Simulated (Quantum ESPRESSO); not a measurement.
# Electronic-structure run of MoS2 (part 2 of 2)

MoS2 (P-3m1, 3 atoms in the cell); Kohn-Sham DFT of a periodic cell, PBE, PseudoDojo 0.4.1 SR PBE standard, no spin polarisation (Quantum ESPRESSO 7.5); cutoff 1088.45 eV, 9×9×4 k-mesh, fermi-dirac of 0.05 eV. The structure derives from a Materials Project entry.

Geometry of the input (Å; fractional positions):
```
3.2275  0.0000  0.0000
-1.6137  2.7951  0.0000
0.0000  0.0000  6.3125
Mo 0.0000  0.0000  0.5000
S  0.6667  0.3333  0.7447
S  0.3333  0.6667  0.2553
```

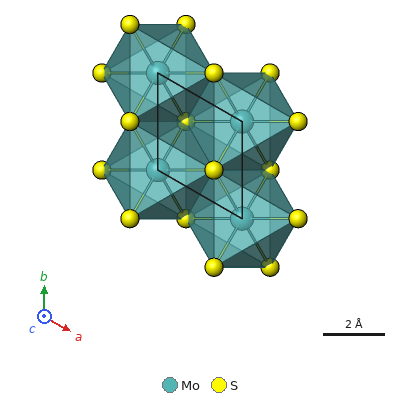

**Figure 1.** The structure (polyhedral view of the cell of the calculation, along the c axis; polyhedra are completed across the faces of the cell). An atom can appear more than once, as a periodic image.

What the program printed, continued:
```
   -51.5936 -25.6213 -25.5940 -25.5940  -4.4472  -3.4792   4.3300   6.1846
     6.1846   6.6374   9.2536   9.2536   9.8157   9.8157  10.1368  13.5473
    13.5473  16.2327  17.8673  19.2491

          k = 0.0000 0.1683 0.0000 (  4637 PWs)   bands (ev):

   -51.5900 -25.6327 -25.6136 -25.6029  -4.4444  -3.1501   3.7878   5.7659
     6.2749   8.1410   8.6578   8.6703   9.1489  10.1960  10.4426  12.9834
    13.3272  17.0217  17.1335  19.2458

          k = 0.0000 0.1683 0.1677 (  4658 PWs)   bands (ev):

   -51.5900 -25.6327 -25.6136 -25.6029  -4.3635  -3.2789   4.1139   5.6555
     6.2850   7.7658   8.2589   8.6421   9.4870  10.4120  10.4795  12.9204
    13.4555  16.9189  17.7402  19.4076

          k = 0.0000 0.1683-0.3353 (  4672 PWs)   bands (ev):

   -51.5900 -25.6327 -25.6136 -25.6029  -4.2645  -3.4222   4.5574   5.4438
     6.2819   7.3012   8.1732   8.6436   9.5937  10.4287  10.7469  12.9449
    13.4231  16.9590  18.3755  19.0320

          k = 0.0000 0.3366 0.0000 (  4643 PWs)   bands (ev):

   -51.5807 -25.7296 -25.6253 -25.5943  -3.9435  -3.0447   4.3876   5.2275
     6.4051   6.4093   8.1882   8.4888   8.8965  10.5687  10.8686  13.0562
    13.3827  17.6621  17.9089  18.8063

          k = 0.0000 0.3366 0.1677 (  4656 PWs)   bands (ev):

   -51.5807 -25.7295 -25.6253 -25.5943  -3.8562  -3.1631   4.7521   5.0081
     6.4185   6.4520   7.9551   8.1603   9.1528  10.6596  10.8695  12.9896
    13.4552  17.8172  18.0099  18.9969

          k = 0.0000 0.3366-0.3353 (  4670 PWs)   bands (ev):

   -51.5807 -25.7295 -25.6253 -25.5943  -3.7753  -3.2618   4.6896   5.2358
     6.3725   6.3991   7.7403   8.1925   9.1879  10.9252  11.1392  12.5447
    13.3136  17.7082  17.8107  18.5001

          k = 0.0000 0.5049 0.0000 (  4623 PWs)   bands (ev):

   -51.5702 -25.8378 -25.6505 -25.5722  -3.3360  -2.8495   4.4711   4.9418
     5.5584   6.3001   7.5133   8.2294   8.6565  11.0041  11.1822  13.6278
    13.8408  16.8636  17.2513  18.0917

          k = 0.0000 0.5049 0.1677 (  4644 PWs)   bands (ev):

   -51.5702 -25.8378 -25.6505 -25.5722  -3.2404  -2.9607   4.4731   5.0785
     5.6064   6.2922   7.2049   8.2389   8.7828  11.0286  11.0431  13.5856
    14.0890  16.6478  17.4981  17.9798

          k = 0.0000 0.5049-0.3353 (  4658 PWs)   bands (ev):

   -51.5702 -25.8378 -25.6505 -25.5723  -3.2840  -2.9041   4.2984   4.8643
     5.9348   6.2621   7.4868   8.3060   8.6277  11.0688  11.3662  13.3982
    13.4050  16.2793  16.8902  18.4837

          k = 0.0000 0.6732 0.0000 (  4651 PWs)   bands (ev):

   -51.5633 -25.9075 -25.6670 -25.5578  -3.0709  -2.4737   3.5453   5.0888
     5.6980   6.1344   6.9981   8.4085   8.5118  11.1177  11.8057  13.8016
    14.0629  15.9597  16.9751  18.2864

          k = 0.0000 0.6732 0.1677 (  4637 PWs)   bands (ev):

   -51.5633 -25.9075 -25.6669 -25.5578  -3.0752  -2.4683   3.5664   5.1099
     5.5889   6.1128   7.0774   8.4664   8.5032  11.1252  11.7172  13.6664
    14.6778  15.5301  16.6069  17.5327

          k = 0.0000 0.6732-0.3353 (  4644 PWs)   bands (ev):

   -51.5633 -25.9075 -25.6670 -25.5578  -3.1256  -2.3966   3.5374   4.8265
     5.6680   6.0850   7.6463   8.2432   8.5489  11.1284  11.8202  13.4903
    14.5326  15.1989  16.2402  17.1813

          k = 0.1457 0.2524 0.0000 (  4647 PWs)   bands (ev):

   -51.5835 -25.6969 -25.6222 -25.6000  -4.0998  -3.0794   4.2274   5.3244
     6.2870   7.3048   7.6338   8.7619   9.2096  10.5271  10.6556  12.9887
    13.2012  17.6978  18.3018  19.0432

          k = 0.1457 0.2524 0.1677 (  4648 PWs)   bands (ev):

   -51.5835 -25.6969 -25.6222 -25.6000  -4.0242  -3.1865   4.4643   5.2550
     6.2718   7.2953   7.5372   8.3232   9.5058  10.4945  10.9405  12.9580
    13.0361  17.8611  18.3909  19.0434

          k = 0.1457 0.2524-0.3353 (  4656 PWs)   bands (ev):

   -51.5835 -25.6969 -25.6222 -25.6000  -3.9245  -3.3169   4.9223   4.9748
     6.2562   7.3008   7.3787   8.0931   9.6272  10.5119  11.2215  12.7385
    13.0210  18.0140  18.4726  19.0835

          k = 0.1457 0.4207 0.0000 (  4643 PWs)   bands (ev):

   -51.5736 -25.7913 -25.6540 -25.5794  -3.5166  -2.9511   4.7812   5.1162
     5.4789   6.4405   7.2789   8.1422   9.2787  10.6163  11.2309  12.7739
    13.9816  17.9268  18.1091  18.3551

          k = 0.1457 0.4207 0.1677 (  4645 PWs)   bands (ev):

   -51.5736 -25.7913 -25.6540 -25.5794  -3.4301  -3.0537   4.7523   5.3036
     5.4492   6.4609   7.2544   7.8951   9.5217  10.3635  11.3548  12.8671
    13.7822  17.7727  18.4148  18.6072

          k = 0.1457 0.4207-0.3353 (  4644 PWs)   bands (ev):

   -51.5736 -25.7913 -25.6540 -25.5794  -3.3733  -3.1135   4.5339   5.3580
     5.6823   6.4252   7.2630   7.9327   9.4616  10.4741  11.5768  12.7155
    13.3040  17.3983  18.0837  18.9084

          k = 0.1457 0.5890 0.0000 (  4637 PWs)   bands (ev):

   -51.5649 -25.8727 -25.6823 -25.5612  -3.0519  -2.6683   4.0858   4.8972
     5.8371   6.0310   7.1966   7.3282   9.4196  10.8847  11.6524  13.0162
    14.2832  16.9956  17.2209  18.2390

          k = 0.1457 0.5890 0.1677 (  4643 PWs)   bands (ev):

   -51.5649 -25.8727 -25.6823 -25.5612  -3.0160  -2.7100   4.0937   4.9481
     5.8947   5.9595   7.1917   7.2752   9.4932  10.7153  11.6271  13.0768
    14.6297  16.3462  17.3130  18.3910

          k = 0.1457 0.5890-0.3353 (  4644 PWs)   bands (ev):

   -51.5649 -25.8727 -25.6823 -25.5612  -3.0833  -2.6262   4.0464   4.6925
     5.9142   6.1309   7.2898   7.5373   9.2675  10.8291  11.7087  12.9682
    14.1456  16.2120  17.0829  18.2447

          k = 0.1457 0.7573 0.0000 (  4664 PWs)   bands (ev):

   -51.5615 -25.9046 -25.6935 -25.5540  -2.9628  -2.4087   3.5632   5.0875
     5.5942   6.1446   7.1112   7.2142   9.4316  11.1331  11.7829  13.2702
    13.9651  16.5863  17.0852  18.5203

          k = 0.1457 0.7573 0.1677 (  4641 PWs)   bands (ev):

   -51.5615 -25.9045 -25.6935 -25.5540  -2.9920  -2.3706   3.5740   4.9605
     5.6166   6.0769   7.2283   7.3898   9.3006  11.1217  11.7844  13.1702
    14.3021  15.9895  17.0047  18.3332

          k = 0.1457 0.7573-0.3353 (  4648 PWs)   bands (ev):

   -51.5615 -25.9045 -25.6935 -25.5540  -3.0182  -2.3356   3.5779   4.9011
     5.5681   6.0215   7.2848   7.6724   9.1177  11.1219  11.7677  13.1070
    14.8922  15.3542  16.6476  17.7903

          k = 0.2915 0.5049 0.0000 (  4641 PWs)   bands (ev):

   -51.5656 -25.8429 -25.7048 -25.5626  -2.9651  -2.8275   4.5867   4.8754
     5.7273   6.1530   6.3101   7.6013   9.8556  10.6774  11.6553  12.3647
    14.4138  17.1440  18.2002  18.9106

          k = 0.2915 0.5049 0.1677 (  4634 PWs)   bands (ev):

   -51.5656 -25.8429 -25.7048 -25.5626  -2.9558  -2.8352   4.5641   4.7272
     5.9361   6.1654   6.3669   7.5680   9.8721  10.4889  11.6957  12.4470
    14.2371  17.4578  17.6495  19.0783

          k = 0.2915 0.5049-0.3353 (  4640 PWs)   bands (ev):

   -51.5656 -25.8429 -25.7048 -25.5626  -2.9453  -2.8442   4.5656   4.5918
     6.0739   6.2196   6.4332   7.5140  10.0237  10.1668  11.7250  12.5929
    13.9927  17.3066  18.1571  19.0449

          k = 0.2915 0.6732 0.0000 (  4639 PWs)   bands (ev):

   -51.5603 -25.8671 -25.7472 -25.5516  -2.7616  -2.5206   4.1061   4.7811
     5.7234   6.1160   6.2474   7.0770  10.2020  10.9793  11.5509  12.6056
    13.9014  16.4851  18.0490  19.2953

          k = 0.2915 0.6732 0.1677 (  4637 PWs)   bands (ev):

   -51.5603 -25.8671 -25.7472 -25.5516  -2.7712  -2.5119   4.1255   4.7883
     5.7187   6.0813   6.3157   7.0553  10.1297  10.7226  11.5480  12.7804
    14.2988  16.6050  17.6917  18.9446

          k = 0.2915 0.6732-0.3353 (  4626 PWs)   bands (ev):

   -51.5603 -25.8671 -25.7471 -25.5516  -2.8077  -2.4711   4.1417   4.7138
     5.7212   6.0941   6.3758   7.1329   9.8602  10.7277  11.5104  12.9645
    14.4530  16.7471  17.5863  18.8359

          k = 0.4372 0.7573 0.0000 (  4647 PWs)   bands (ev):

   -51.5584 -25.8189 -25.8189 -25.5478  -2.5520  -2.5520   4.6436   4.6436
     4.8203   6.3408   6.3408   6.7711  10.8381  11.0218  11.0218  13.0825
    13.0825  16.0934  19.3103  19.3103

          k = 0.4372 0.7573 0.1677 (  4623 PWs)   bands (ev):

   -51.5584 -25.8189 -25.8189 -25.5478  -2.5538  -2.5538   4.6530   4.6530
     4.9099   6.3680   6.3680   6.6102  10.7786  10.7786  10.8418  13.4550
    13.4550  16.6710  18.5158  18.5158

          k = 0.4372 0.7573-0.3353 (  4656 PWs)   bands (ev):

   -51.5584 -25.8189 -25.8189 -25.5478  -2.5556  -2.5556   4.6623   4.6623
     5.0166   6.3964   6.3964   6.4348  10.5777  10.5777  10.8453  13.8147
    13.8147  17.9290  17.9290  18.3117

          k = 0.0000 0.1683-0.1677 (  4658 PWs)   bands (ev):

   -51.5900 -25.6327 -25.6136 -25.6029  -4.3663  -3.2741   4.0893   5.6901
     6.2718   7.7820   8.1837   8.6716   9.5268  10.4605  10.4814  13.0073
    13.2942  16.8946  17.7674  19.0054

          k = 0.0000 0.3366-0.1677 (  4656 PWs)   bands (ev):

   -51.5807 -25.7295 -25.6253 -25.5943  -3.8862  -3.1200   4.3999   5.3751
     6.3154   6.3903   8.1682   8.2200   9.0454  10.9260  11.0315  12.6318
    13.2415  17.4798  17.6777  18.6498

          k = 0.0000 0.5049-0.1677 (  4644 PWs)   bands (ev):

   -51.5702 -25.8378 -25.6505 -25.5722  -3.3619  -2.8104   4.2810   4.7775
     5.8591   6.2696   7.8942   8.2971   8.4015  11.0418  11.5611  13.1510
    13.4415  16.2202  16.7761  19.5298

          k = 0.0000 0.6732-0.1677 (  4637 PWs)   bands (ev):

   -51.5633 -25.9075 -25.6669 -25.5578  -3.1220  -2.4014   3.5244   4.7842
     5.7976   6.1056   7.5050   8.3038   8.4905  11.1202  11.9314  13.6204
    13.9234  15.4934  16.4059  18.1840

          k =-0.1457 0.4207-0.1677 (  4645 PWs)   bands (ev):

   -51.5736 -25.7913 -25.6540 -25.5794  -3.4830  -2.9878   4.5163   5.3384
     5.5695   6.4130   7.2988   8.2075   9.2097  10.6873  11.4724  12.5877
    13.5314  17.2620  17.9658  19.0614

          k =-0.1457 0.5890-0.1677 (  4643 PWs)   bands (ev):

   -51.5649 -25.8727 -25.6823 -25.5612  -3.1083  -2.5954   4.0470   4.6348
     5.9234   6.1450   7.2559   7.6256   9.1986  10.9914  11.7729  12.8280
    13.9475  16.3316  17.2156  18.8198

          k =-0.2915 0.6732-0.1677 (  4637 PWs)   bands (ev):

   -51.5603 -25.8671 -25.7472 -25.5516  -2.8004  -2.4777   4.1235   4.7026
     5.7251   6.1267   6.3270   7.1322   9.9516  10.9685  11.5067  12.7434
    14.0857  16.9075  17.8265  18.1886

     the Fermi energy is    10.2059 ev

!    total energy              =    -184.83827213 Ry
     estimated scf accuracy    <          3.4E-10 Ry
     smearing contrib. (-TS)   =      -0.00065190 Ry
     internal energy E=F+TS    =    -184.83762023 Ry

     The total energy is F=E-TS. E is the sum of the following terms:
     one-electron contribution =     -95.20605985 Ry
     hartree contribution      =      57.84680184 Ry
     xc contribution           =     -33.31428489 Ry
     ewald contribution        =    -114.16407733 Ry

     convergence has been achieved in  10 iterations

     Forces acting on atoms (cartesian axes, Ry/au):

     atom    1 type  1   force =     0.00000000    0.00000000    0.00000000
     atom    2 type  2   force =    -0.00000000   -0.00000000    0.01132127
     atom    3 type  2   force =     0.00000000    0.00000000   -0.01132127

     Total force =     0.016011     Total SCF correction =     0.000004

     Computing stress (Cartesian axis) and pressure

          total   stress  (Ry/bohr**3)                   (kbar)     P=       11.36
   0.00001189   0.00000000   0.00000000            1.75        0.00        0.00
   0.00000000   0.00001189   0.00000000            0.00        1.75        0.00
  -0.00000000  -0.00000000   0.00020793           -0.00       -0.00       30.59

=------------------------------------------------------------------------------=
   JOB DONE.
=------------------------------------------------------------------------------=
```

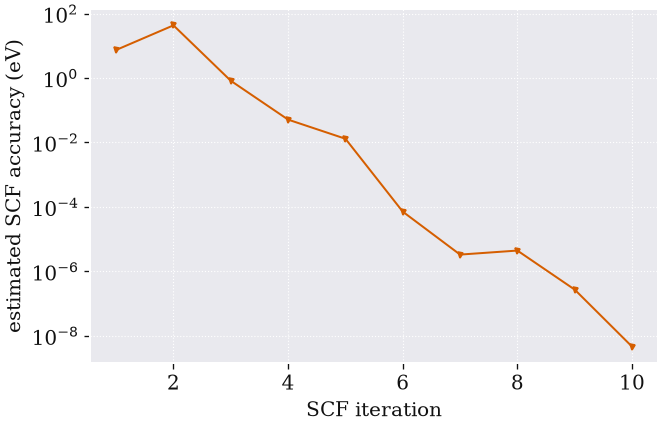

**Figure 2.** Convergence of the self-consistent field: estimated SCF accuracy against the iteration. The field takes 10 iterations in all.

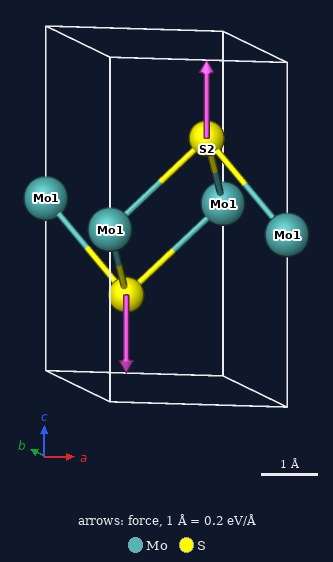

**Figure 3.** Forces on the atoms as pink arrows (ball-and-stick view of the cell of the calculation, seen slightly off an axis; atoms are numbered from 1 in the order of the input). The largest act on S2, S3 (0.29 eV/Å). The geometry is not a stationary point of this energy.

Run time: the PBE band structure behind this (3 atoms in its input) took 2.2 min of wall time on one thread of Arm Neoverse V2. The host was shared with other jobs, which can slow a run.
